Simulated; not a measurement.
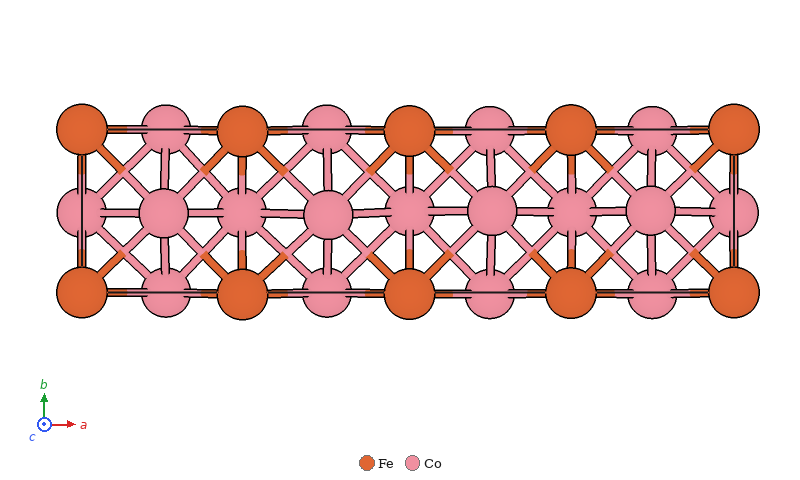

View along the c axis, drawn as a ball-and-stick model. The edges of the unit cell are marked.

Size of the cell: a = 14.14 Å, b = 3.54 Å, c = 3.54 Å, α = 90.00°, β = 90.00°, γ = 90.00°.

The composition is FeCo₃.

Q: What is Co bonded to?

A: Each Co has eight Co and four Fe in a distorted cuboctahedral arrangement (about 2.4 to 2.6 Å to Co, 2.4 to 2.6 Å to Fe).

Q: What extended units do the bonds make?

A: The bonds build a three-dimensional framework.

Q: If the small displacements are ignored, what structure is it?

A: It is a distorted form of a primitive cubic structure, space group Pm-3m (No. 221) within 0.25 Å: Cu₃Au (L1₂) type.

Origin of the cell: a structure listed in the Materials Project. Earlier steps of the study, as a rule a relaxation of our own, may have changed the cell and positions, so they can lie some per cent off the listed ones. It was set up as input for a calculation with the program.

Run time: the PBEsol single point behind this (16 atoms in its input) was stopped at its time limit after 22 min of wall time on one thread of virtual AMD Turin (Zen 5), with a peak memory of 1.9 GiB. The host was shared with other jobs. The program was a development build.
